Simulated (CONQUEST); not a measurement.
# Energy of FeI$_{2}$ along an even scaling of the cell

System: FeI$_{2}$ (6 atoms in the cell).
Method: Kohn-Sham DFT of a periodic cell, PBE, PseudoDojo NC PBE, spin-polarised (CONQUEST 1.3).

The 7 runs differ only in the geometry, by an even scaling of the cell at fixed fractional positions. The structure derives from an entry of the Crystallography Open Database.

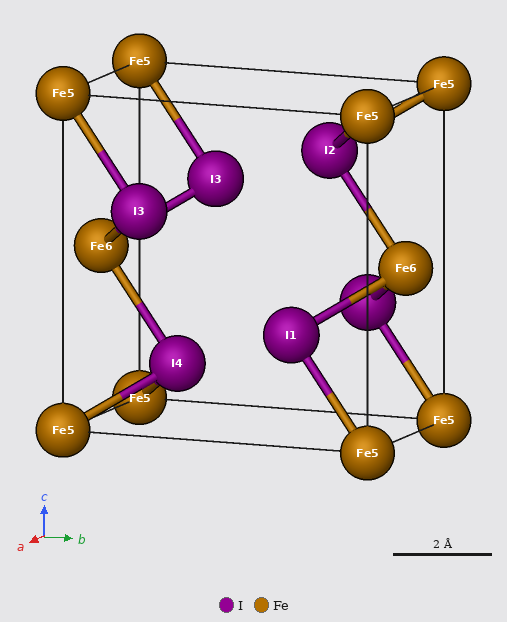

Figure 1. The structure of run 4 (ball-and-stick view of the cell of the calculation, seen slightly off an axis; atoms are numbered from 1 in the order of the input).

**Input of run 4**
```
IO.Title FeI2
IO.Coordinates coords.dat
IO.FractionalAtomicCoords T
IO.Iprint 2
IO.Iprint_init 1
General.NumberOfSpecies 2
General.PseudopotentialType hamann
AtomMove.TypeOfRun static
AtomMove.FullStress T
Grid.PointsAlongX 48
Grid.PointsAlongY 72
Grid.PointsAlongZ 80
DM.SolutionMethod diagon
Diag.MPMesh T
Diag.GammaCentred T
Diag.MPMeshX 7
Diag.MPMeshY 4
Diag.MPMeshZ 4
Diag.kT 0.00183747
minE.SCTolerance 1e-6
SC.MaxIters 100
IO.AtomChargeOutput T
Spin.SpinPolarised T
Spin.FixSpin F
SC.LinearMixingFactor 0.3
SC.MaxPulay 8
%block ChemicalSpeciesLabel
1 126.900 I
2 55.850 Fe
%endblock
%block I
Atom.SpinNeUp 3.5000
Atom.SpinNeDn 3.5000
%endblock
%block Fe
Atom.SpinNeUp 9.5000
Atom.SpinNeDn 6.5000
%endblock
```

Command:
```bash
OMP_NUM_THREADS=1 Conquest
```

Lattice vectors (Å) and fractional positions of run 4:
```
   4.040000    0.000000    0.000000
   0.000000    6.750000    0.000000
   0.000000    0.000000    6.997485
I   0.000000  0.750000  0.333333
I   0.500000  0.750000  0.833333
I   0.000000  0.250000  0.666667
I   0.500000  0.250000  0.166667
Fe  0.000000  0.000000  0.000000
Fe  0.500000  0.000000  0.500000
```

Run 6 has the same physical settings and fractional positions; its lattice vectors (Å) are:
```
   4.093164    0.000000    0.000000
   0.000000    6.838826    0.000000
   0.000000    0.000000    7.089568
```

**Results, with one run withheld**

| run | volume per atom (Å³) | free energy per atom, from the lowest run given (meV) | pressure (GPa) |
| --- | --- | --- | --- |
| 1 | 29.895 | 4.80 | 1.48 |
| 2 | 30.531 | 0.73 | 0.59 |
| 3 | 31.167 | 0.00 | −0.19 |
| 4 | 31.804 | 2.24 | −0.88 |
| 5 | 32.440 | 6.95 | −1.50 |
| 6 | 33.076 | ? | ? |
| 7 | 33.712 | 22.96 | −2.51 |

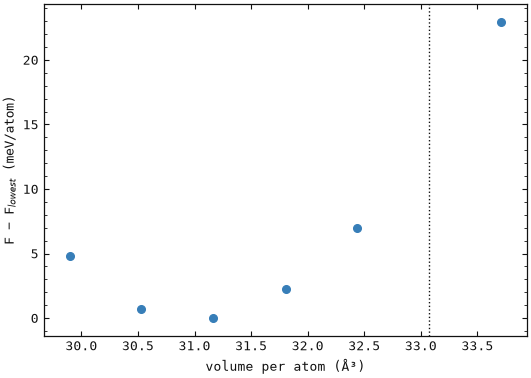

Figure 2. Free energy per atom of the runs given; the dotted line marks run 6.

Estimate the energy of run 6 from the others.

A cubic polynomial in V^(−2/3) (the Birch–Murnaghan form), fitted to the 6 runs given, misses them by at most 0.03 meV per atom. With x = V^(−2/3) − 0.10015 Å⁻², it reads F = 1.0114 − 1853.3 x + 7.6747e+05 x² + 5.304e+06 x³ (meV per atom). At run 6 it gives 13.98 meV per atom, and the run itself gives 13.93. The slope of the fit gives a pressure −dF/dV of −2.02 GPa there, and the run prints −2.02 GPa. The fit has its minimum at 30.996 Å³ per atom, where V d²F/dV² gives 37.1 GPa. Cell shape and fractional positions are held, so this is the stiffness under even scaling; the relaxed bulk modulus wasn't computed and can be far lower in a crystal of layers, chains or molecules like this one.

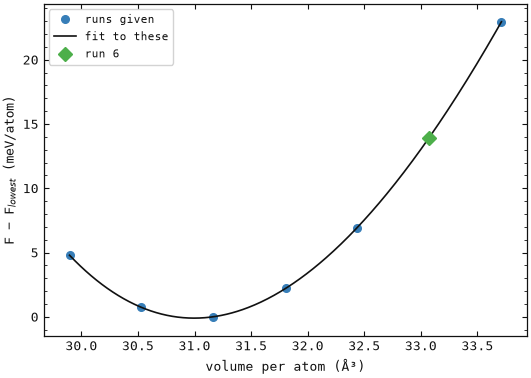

Figure 3. The fit and the withheld run.

**Some lines of the output (run 6)**
```
[...]
          DFT Total Energy                 :      -302.402977422780623 Ha
          Free Energy (E-TS)               :      -302.405133655999009 Ha
          DFT Total Energy                 :      -302.402977637735432 Ha
          Free Energy (E-TS)               :      -302.405133823604615 Ha
          DFT Total Energy                 :      -302.402977713697965 Ha
          Free Energy (E-TS)               :      -302.405133787479770 Ha
          DFT Total Energy                 :      -302.402977803368799 Ha
          Free Energy (E-TS)               :      -302.405133665086112 Ha
          DFT Total Energy                 :      -302.402978016791963 Ha
          Free Energy (E-TS)               :      -302.405133848672619 Ha
          DFT Total Energy                 :      -302.402978220410318 Ha
      | Free Energy as E-TS      =      -302.405133848672619 Ha
      |* DFT total energy        =      -302.402978220410318 Ha
    force: Average pressure:     -2.01626958 GPa
```

Notes: With a small basis of atomic orbitals these values can differ much from converged plane-wave results.

Cost: 7 timed runs behind this (PBE equation of state) needed 2.8 to 3.2 min of wall time each (median 3 min), on one thread of AMD EPYC 7B13 (Zen 3). The hosts were shared with other jobs.
